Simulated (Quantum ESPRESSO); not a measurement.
**ScF₃: 7 runs along one coordinate**

System: ScF₃ (4 atoms in the cell).
Method: Kohn-Sham DFT of a periodic cell, r2SCAN, SG15 PBE 1.2, no spin polarisation (Quantum ESPRESSO 7.5).

The 7 runs differ only in the geometry, by an even scaling of the cell at fixed fractional positions. The structure derives from an entry of the Crystallography Open Database.

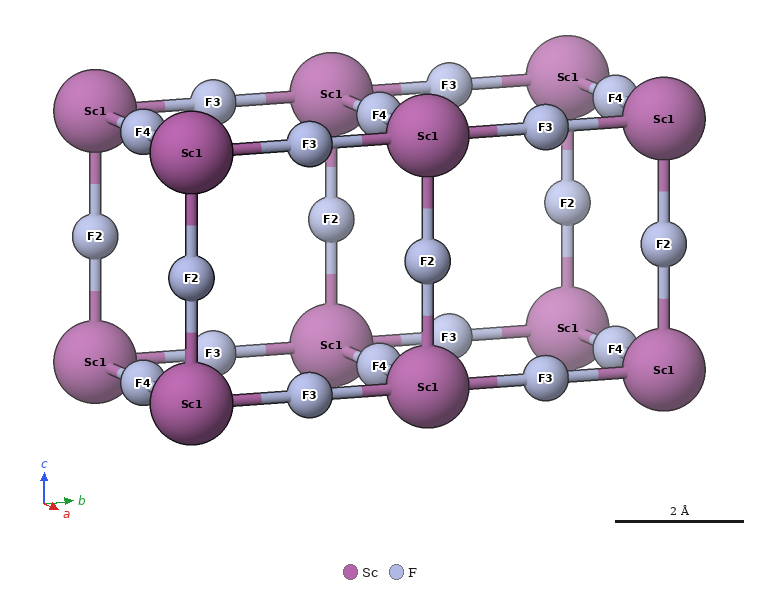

Figure 1. The structure of run 4 (ball-and-stick view of the cell of the calculation, repeated 1 × 2 × 1, seen slightly off an axis; atoms are numbered from 1 in the order of the input).

### Input of run 4
```
&CONTROL
  calculation = 'scf'
  prefix = 'pwscf'
  outdir = './tmp'
  pseudo_dir = './pseudo'
  tstress = .true.
  disk_io = 'nowf'
/
&SYSTEM
  ibrav = 0
  nat = 4
  ntyp = 2
  ecutwfc = 88
  nbnd = 24
  input_dft = 'r2scan'
  occupations = 'smearing'
  smearing = 'fd'
  degauss = 0.00367493
  nosym = .true.
  nr1 = 48
  nr2 = 48
  nr3 = 48
/
&ELECTRONS
  conv_thr = 1d-08
  electron_maxstep = 120
  mixing_beta = 0.5
/
ATOMIC_SPECIES
Sc    44.9559 Sc_ONCV_PBE-1.2.upf
F     18.9984 F_ONCV_PBE-1.2.upf
CELL_PARAMETERS angstrom
   4.0124500000    0.0000000000    0.0000000000
   0.0000000000    4.0124500000    0.0000000000
   0.0000000000    0.0000000000    4.0124500000
ATOMIC_POSITIONS crystal
Sc     0.0000000000    0.0000000000    0.0000000000
F      0.0000000000    0.0000000000    0.5000000000
F      0.0000000000    0.5000000000    0.0000000000
F      0.5000000000    0.0000000000    0.0000000000
K_POINTS automatic
5 5 5 0 0 0
```

Command:
```bash
OMP_NUM_THREADS=1 mpirun -n 4 pw.x -nk 2 -in pw.in > pw.out
```

Run 3 differs from it as follows:
```diff
-   4.0124500000    0.0000000000    0.0000000000
-   0.0000000000    4.0124500000    0.0000000000
-   0.0000000000    0.0000000000    4.0124500000
+   3.9855199940    0.0000000000    0.0000000000
+   0.0000000000    3.9855199940    0.0000000000
+   0.0000000000    0.0000000000    3.9855199940
```

### Results, with one run withheld

| run | volume per atom (Å³) | free energy per atom, from the lowest run given (meV) | pressure (GPa) | gap on the mesh (eV) |
| --- | --- | --- | --- | --- |
| 1 | 15.181 | 29.59 | 8.63 | 7.70 |
| 2 | 15.504 | 14.91 | 5.91 | 7.58 |
| 3 | 15.827 | ? | ? | ? |
| 4 | 16.150 | 0.61 | 1.27 | 7.35 |
| 5 | 16.473 | 0.00 | −0.70 | 7.24 |
| 6 | 16.796 | 3.17 | −2.48 | 7.13 |
| 7 | 17.119 | 9.74 | −4.08 | 7.02 |

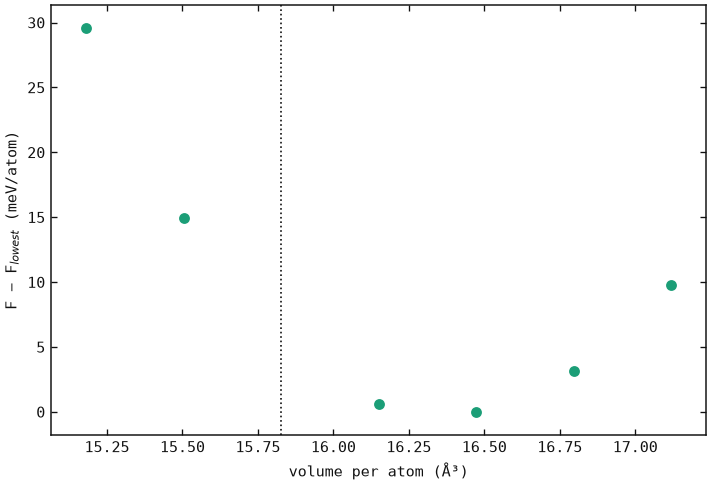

Figure 2. Free energy per atom of the runs given; the dotted line marks run 3.

Fit the runs given and predict run 3.

A cubic polynomial in V^(−2/3) (the Birch–Murnaghan form), fitted to the 6 runs given, misses them by under 0.01 meV per atom. With x = V^(−2/3) − 0.15632 Å⁻², it reads F = 0.38452 + 1081.8 x + 4.7151e+05 x² + 5.191e+05 x³ (meV per atom). At run 3 it gives 5.42 meV per atom, and the run itself gives 5.42. The slope of the fit gives a pressure −dF/dV of 3.50 GPa there, and the run prints 3.47 GPa. The fit has its minimum at 16.360 Å³ per atom, where V d²F/dV² gives 98.5 GPa: the bulk modulus at this level, since symmetry fixes the shape and the positions. The gap on the mesh goes, without turning, from 7.70 eV in run 1 to 7.02 eV in run 7; run 3 has 7.47 eV. These are gaps of this functional on this mesh, which can miss the band edges; they aren't the measured gap.

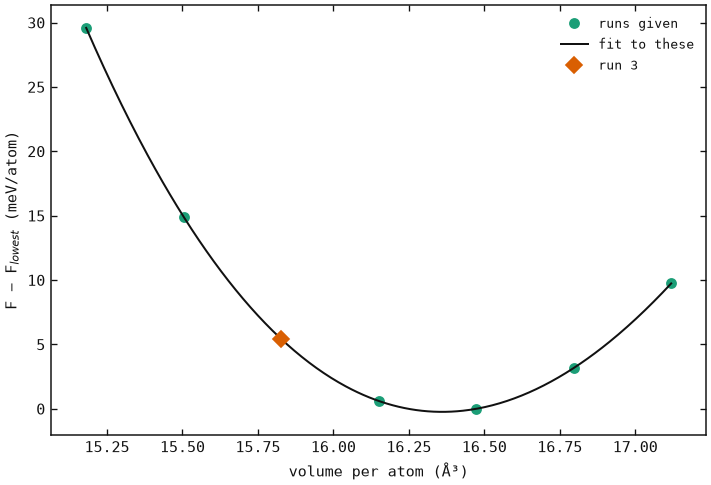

Figure 3. The fit and the withheld run.

### Some lines of the output (run 3)
```
[...]
     number of k points=    63  Fermi-Dirac smearing, width (Ry)=  0.0037
     total energy              =    -235.93405825 Ry
     total energy              =    -236.05860525 Ry
     total energy              =    -236.06712032 Ry
     total energy              =    -236.06957139 Ry
     total energy              =    -236.06966170 Ry
     total energy              =    -236.06966452 Ry
     total energy              =    -236.06966466 Ry
     total energy              =    -236.06966468 Ry
     the Fermi energy is     1.6433 ev
!    total energy              =    -236.06966468 Ry
     The total energy is F=E-TS. E is the sum of the following terms:
     Computing stress (Cartesian axis) and pressure
          total   stress  (Ry/bohr**3)                   (kbar)     P=       34.68
```

Notes: Further notes kept with the run: potentials made for another functional. Points of doubt noted for this run: potentials made for another functional.

Run times: 7 timed runs behind this (r2SCAN single point; inputs of 4 atoms) needed 56 to 63 s of wall time each (median 59 s), on 4 MPI ranks of Intel Xeon 6975P-C (Granite Rapids). The hosts were shared, so the times are rough.
